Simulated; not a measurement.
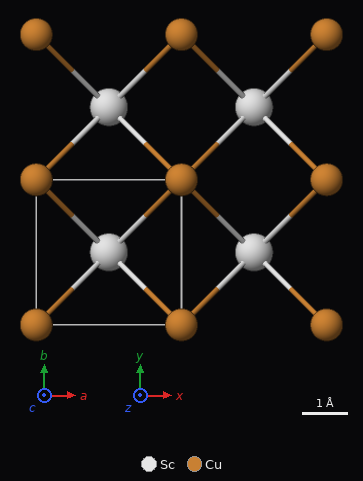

Energy scan for solid ScCu (Pm-3m), in which the cell is strained along x alone, with the atoms kept at their fractional coordinates. x, y and z are the Cartesian axes of the input. The picture shows the reference cell. The picture is a ball-and-stick view of the cell of the calculation, repeated 2 × 2 × 3 with one cell outlined, seen along the c axis.

Theory: DFT r2SCAN, scalar-relativistic, plane waves, PAW. Settings: plane-wave cutoff 500 eV; k-point mesh 14 × 14 × 14; occupations gaussian; smearing width 0.15 eV; no spin polarisation. Energies (free energies at the smearing named) are counted from the cell as listed in its source, which wasn't relaxed.

```
CELL_PARAMETERS angstrom
3.25600 0.00000 0.00000
0.00000 3.25600 0.00000
0.00000 0.00000 3.25600
ATOMIC_POSITIONS crystal
Sc 0.50000 0.50000 0.50000
Cu 0.00000 0.00000 0.00000
```

### What energies does the calculation give (the strain: −0.0200, −0.0150, −0.0100, −0.0050, 0.0000, 0.0050, 0.0100, 0.0150, 0.0175, 0.0200)?

```tsv
strain	energy change (meV/atom)
−0.0200	−0.71
−0.0150	−1.09
−0.0100	−1.08
−0.0050	−0.72
0.0000	0.00
0.0050	1.07
0.0100	2.47
0.0150	4.20
0.0175	5.19
0.0200	6.25
```

Of the computed points the lowest is at the strain −0.015, −1.09 meV/atom. The unrelaxed reference is under a pressure of −1.7 GPa, which tilts the curve. The distortion takes the space group from Pm-3m to P4/mmm. At the strain −0.02 the cell of the drawing goes a 3.256 → 3.191 Å.

As a plot:

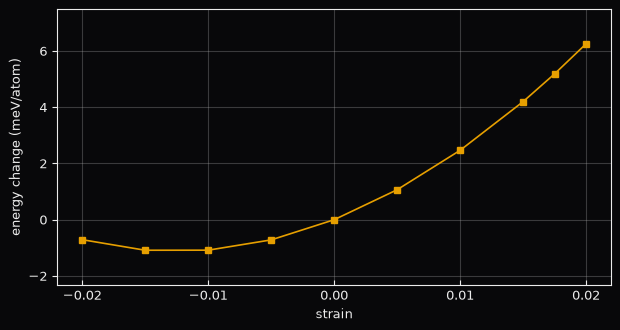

Cost: 10 of the runs behind this (r2SCAN single point; inputs of 2 atoms) took 11 to 49 s of wall time each (median 39 s), on one thread of Arm Neoverse N1 or Arm Neoverse V1. Launch command: `dft run input.yaml --threads 1 --pin off --max-ram 2560MiB --backend cpu --events-out ev --progress --plain --runs-dir out`. The hosts were shared with other jobs. The program was a development build.
